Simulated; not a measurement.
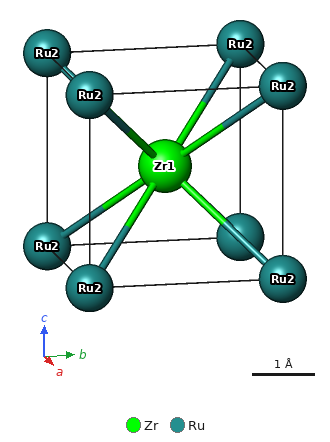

Figure 1. The input geometry of the first run (ball-and-stick view of the cell of the calculation, seen slightly off an axis; atoms are numbered from 1 in the order of the input).

## ZrRu: a failed or faulty run and its cure

System: ZrRu (Pm-3m, 2 atoms in the cell).
Method of the first run: DFT, PBEsol, plane waves, PAW, no spin polarisation.

The structure derives from an entry of the Crystallography Open Database. Some settings of this run were made unusual or wrong on purpose. Text and figures count atoms from 1; the logs count them from 0 in places.

## Input, the first run
```yaml
crystal:
  lattice:
    - [3.2317207173, 0.0, 0.0]
    - [0.0, 3.2317207173, 0.0]
    - [0.0, 0.0, 3.2317207173]
  atoms:
    - { symbol: Zr, position: [0.5, 0.5, 0.5] }
    - { symbol: Ru, position: [0.0, 0.0, 0.0] }
kpoints:
  mp_grid: { grid: [12, 12, 12] }
scf:
  occupations: { method: methfessel_paxton, width: 2.0 }
  max_iter: 50
hamiltonian:
  xc: pbesol
  pseudopotentials: { kind: paw }
output:
  forces: true
  stress: true
  eigenvalues: true
  eigenstates:
    nscf_kmesh: { grid: [16, 16, 16] }
    de_dk: true
    e_range: [-14, 14]
  optics:
    e_range: [0, 25]
    de: 0.2
    sigma: 0.2
    bands: { spectra_wanted_up_to: 25 }
    nscf_kmesh: { grid: [16, 16, 16] }
    drude_damping: 0.1
checkpoint:
  write: ck
  write_wavefunctions: false
```

Command:
```bash
dft run input.yaml --threads 1 --pin off --max-ram 3072MiB --backend cpu --events-out ev --progress --plain --runs-dir out
```

Hardware: 1 thread of Arm Neoverse N1, 24 GiB of memory available, shared host.

## Output, shortened to warnings, some set-up lines, iterations and results (the first run)
```
Basis set: ecut = 420 eV, 691 PW (Γ), exchange–correlation on 48×48×48 points (8 copies of the dense FFT grid, shifted against one another)
Symmetry: 48 space group operations
k-points: 84 of 1728
Initial density: superposition of atomic densities (neutral atoms: chi_scale 0, normalization atom), corrected by the library's trained network
[...]
SCF iter   1: F=—  HF=-9945.992306 eV  |F-HF|=—  |Δ(HF+E_count)|=         —  Δρ=5.77e-3  dr2=2.93e-3  ethr=1.77e-3  ⟨swp⟩=4.6  Hψ=8022  notcnv=0
SCF iter   2: F=—  HF=-9945.991866 eV  |F-HF|=—  |Δ(HF+E_count)|=   4.40e-4  S|Δr|=    0.00e0  Δρ=3.02e-3  dr2=7.17e-4  ethr=1.05e-5  ⟨swp⟩=2.0  Hψ=2694  notcnv=0
SCF iter   3: F=—  HF=-9945.991804 eV  |F-HF|=—  |Δ(HF+E_count)|=   6.26e-5  S|Δr|=    0.00e0  Δρ=2.73e-4  dr2=9.47e-6  ethr=2.56e-6  ⟨swp⟩=2.2  Hψ=3026  notcnv=0
SCF iter   4: F=—  HF=-9945.991802 eV  |F-HF|=—  |Δ(HF+E_count)|=   1.32e-6  S|Δr|=    0.00e0  Δρ=6.42e-5  dr2=1.62e-6  ethr=3.38e-8  ⟨swp⟩=2.8  Hψ=3677  notcnv=0
SCF iter   5: F=—  HF=-9945.991801 eV  |F-HF|=—  |Δ(HF+E_count)|=   1.53e-6  S|Δr|=    0.00e0  Δρ=1.10e-5  dr2=3.37e-8  ethr=5.78e-9  ⟨swp⟩=1.0  Hψ=1848  notcnv=0
SCF iter   6: F=—  HF=-9945.991801 eV  |F-HF|=—  |Δ(HF+E_count)|=   4.50e-9  S|Δr|=    0.00e0  Δρ=3.02e-6  dr2=7.75e-10  ethr=1.20e-10  ⟨swp⟩=1.2  Hψ=1909  notcnv=0
SCF iter   7: F=—  HF=-9945.991801 eV  |F-HF|=—  |Δ(HF+E_count)|=  7.09e-11  S|Δr|=    0.00e0  Δρ=3.70e-7  dr2=2.44e-11  ethr=2.77e-12  ⟨swp⟩=2.0  Hψ=3041  notcnv=0
SCF iter   8: F=-9945.991801 eV  HF=-9945.991801 eV  |F-HF|=1.82e-12  |Δ(HF+E_count)|=  5.46e-12  S|Δr|=    0.00e0  Δρ=1.87e-8  dr2=7.41e-14  ethr=1.00e-12  ⟨swp⟩=4.9  …
SCF 1 converged in 8 iterations: F = -9945.991801 eV  dr2 = 7.41e-14
NSCF: frozen V_eff on 165 k-points
Optics k sum: 0 of 165 k-points
Optics k sum: 9 of 165 k-points
Optics k sum: 17 of 165 k-points
Optics k sum: 25 of 165 k-points
Optics k sum: 33 of 165 k-points
Optics k sum: 42 of 165 k-points
Optics k sum: 50 of 165 k-points
Optics k sum: 58 of 165 k-points
Optics k sum: 66 of 165 k-points
Optics k sum: 75 of 165 k-points
Optics k sum: 83 of 165 k-points
Optics k sum: 91 of 165 k-points
Optics k sum: 99 of 165 k-points
Optics k sum: 108 of 165 k-points
Optics k sum: 116 of 165 k-points
Optics k sum: 124 of 165 k-points
Optics k sum: 132 of 165 k-points
Optics k sum: 141 of 165 k-points
Optics k sum: 149 of 165 k-points
Optics k sum: 157 of 165 k-points
Optics k sum: 165 of 165 k-points
Optics k sum: 0 of 165 k-points
Optics k sum: 9 of 165 k-points
Optics k sum: 17 of 165 k-points
Optics k sum: 25 of 165 k-points
Optics k sum: 33 of 165 k-points
Optics k sum: 42 of 165 k-points
Optics k sum: 50 of 165 k-points
Optics k sum: 58 of 165 k-points
Optics k sum: 66 of 165 k-points
Optics k sum: 75 of 165 k-points
Optics k sum: 83 of 165 k-points
Optics k sum: 91 of 165 k-points
Optics k sum: 99 of 165 k-points
Optics k sum: 108 of 165 k-points
Optics k sum: 116 of 165 k-points
Optics k sum: 124 of 165 k-points
Optics k sum: 132 of 165 k-points
Optics k sum: 141 of 165 k-points
Optics k sum: 149 of 165 k-points
Optics k sum: 157 of 165 k-points
Optics k sum: 165 of 165 k-points
NSCF: frozen V_eff on 165 k-points
[...]
```

### What should be changed in this input?

A setting was made wrong on purpose: a smearing of electronvolts (`scf.occupations`). So wide a smearing fills empty bands and washes out gaps and moments. The program still converged; that alone doesn't make its numbers results for the intended system. Warnings of the run: the optical spectrum is taken on partly filled bands.

A run of the same system that converges differs from this input as follows (lines with − go, lines with + come):
```diff
-  occupations: { method: methfessel_paxton, width: 2.0 }
-  max_iter: 50
+  occupations: { method: fermi_dirac, width: 0.08 }
```

## Output, shortened to warnings, some set-up lines, iterations and results (the second run)
```
Basis set: ecut = 420 eV, 691 PW (Γ), exchange–correlation on 48×48×48 points (8 copies of the dense FFT grid, shifted against one another)
Symmetry: 48 space group operations
k-points: 84 of 1728
Initial density: superposition of atomic densities (neutral atoms: chi_scale 0, normalization atom), corrected by the library's trained network
[...]
SCF iter   1: F=—  HF=-9946.422047 eV  |F-HF|=—  |Δ(HF+E_count)|=         —  Δρ=6.27e-3  dr2=1.62e-2  ethr=1.77e-3  ⟨swp⟩=4.8  Hψ=6130  notcnv=0
SCF iter   2: F=—  HF=-9946.421062 eV  |F-HF|=—  |Δ(HF+E_count)|=   9.85e-4  Δρ=3.45e-3  dr2=5.40e-3  ethr=5.79e-5  ⟨swp⟩=1.6  Hψ=2234  notcnv=0
SCF iter   3: F=—  HF=-9946.420439 eV  |F-HF|=—  |Δ(HF+E_count)|=   6.23e-4  Δρ=4.16e-4  dr2=6.16e-5  ethr=1.93e-5  ⟨swp⟩=2.0  Hψ=1647  notcnv=0
SCF iter   4: F=—  HF=-9946.420434 eV  |F-HF|=—  |Δ(HF+E_count)|=   5.39e-6  Δρ=8.42e-5  dr2=1.14e-6  ethr=2.20e-7  ⟨swp⟩=2.0  Hψ=2636  notcnv=0
SCF iter   5: F=—  HF=-9946.420434 eV  |F-HF|=—  |Δ(HF+E_count)|=   3.91e-8  Δρ=1.20e-5  dr2=5.14e-8  ethr=4.08e-9  ⟨swp⟩=2.4  Hψ=2614  notcnv=0
SCF iter   6: F=—  HF=-9946.420434 eV  |F-HF|=—  |Δ(HF+E_count)|=   6.08e-9  Δρ=1.80e-6  dr2=8.60e-10  ethr=1.84e-10  ⟨swp⟩=2.8  Hψ=2572  notcnv=0
SCF iter   7: F=—  HF=-9946.420434 eV  |F-HF|=—  |Δ(HF+E_count)|=  1.09e-11  Δρ=2.59e-7  dr2=1.55e-11  ethr=3.07e-12  ⟨swp⟩=1.8  Hψ=1878  notcnv=0
SCF iter   8: F=-9946.420434 eV  HF=-9946.420434 eV  |F-HF|=0.00e0  |Δ(HF+E_count)|=  1.82e-12  Δρ=2.85e-8  dr2=2.56e-13  ethr=1.00e-12  ⟨swp⟩=4.5  Hψ=5525  notcnv=0
SCF 1 converged in 8 iterations: F = -9946.420434 eV  dr2 = 2.56e-13
NSCF: frozen V_eff on 165 k-points
Optics k sum: 0 of 165 k-points
Optics k sum: 9 of 165 k-points
Optics k sum: 17 of 165 k-points
Optics k sum: 25 of 165 k-points
Optics k sum: 33 of 165 k-points
Optics k sum: 42 of 165 k-points
Optics k sum: 50 of 165 k-points
Optics k sum: 58 of 165 k-points
Optics k sum: 66 of 165 k-points
Optics k sum: 75 of 165 k-points
Optics k sum: 83 of 165 k-points
Optics k sum: 91 of 165 k-points
Optics k sum: 99 of 165 k-points
Optics k sum: 108 of 165 k-points
Optics k sum: 116 of 165 k-points
Optics k sum: 124 of 165 k-points
Optics k sum: 132 of 165 k-points
Optics k sum: 141 of 165 k-points
Optics k sum: 149 of 165 k-points
Optics k sum: 157 of 165 k-points
Optics k sum: 165 of 165 k-points
Optics k sum: 0 of 165 k-points
Optics k sum: 9 of 165 k-points
Optics k sum: 17 of 165 k-points
Optics k sum: 25 of 165 k-points
Optics k sum: 33 of 165 k-points
Optics k sum: 42 of 165 k-points
Optics k sum: 50 of 165 k-points
Optics k sum: 58 of 165 k-points
Optics k sum: 66 of 165 k-points
Optics k sum: 75 of 165 k-points
Optics k sum: 83 of 165 k-points
Optics k sum: 91 of 165 k-points
Optics k sum: 99 of 165 k-points
Optics k sum: 108 of 165 k-points
Optics k sum: 116 of 165 k-points
Optics k sum: 124 of 165 k-points
Optics k sum: 132 of 165 k-points
Optics k sum: 141 of 165 k-points
Optics k sum: 149 of 165 k-points
Optics k sum: 157 of 165 k-points
Optics k sum: 165 of 165 k-points
NSCF: frozen V_eff on 165 k-points
[...]
```

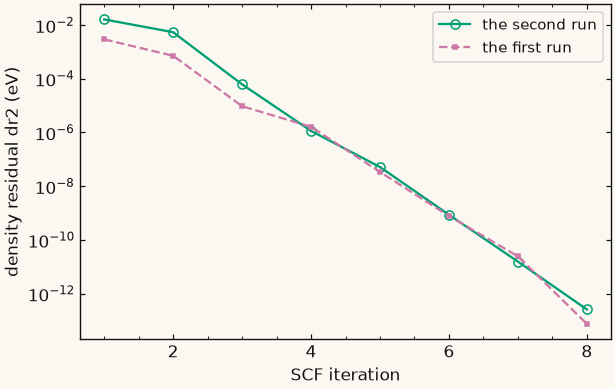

Figure 2. Convergence of the two runs: density residual dr2 against the SCF iteration. The second run takes 8 iterations in all, and the first run takes 8.

## The two runs side by side

```tsv
quantity	the first run	the second run
outcome	converged	converged
free energy per atom (eV)	−4972.9959	−4973.2102
energy per atom, smearing taken to zero (eV)	−4973.0824	−4973.2068
pressure (GPa)	−2.33	0.01
largest force (eV/Å)	0.000	0.000
irreducible k-points	84	84
plane waves at Γ	691	691
wall time (shared host)	2.5 min	1.8 min
```

The energy of the second run (smearing taken to zero) is 124.3 meV per atom lower, which comes mainly from the change of smearing; a solver setting shouldn't move a converged energy. The pressure goes from −2.33 to 0.01 GPa.

Notes on the second run: Warnings of the run: the optical spectrum is taken on partly filled bands.
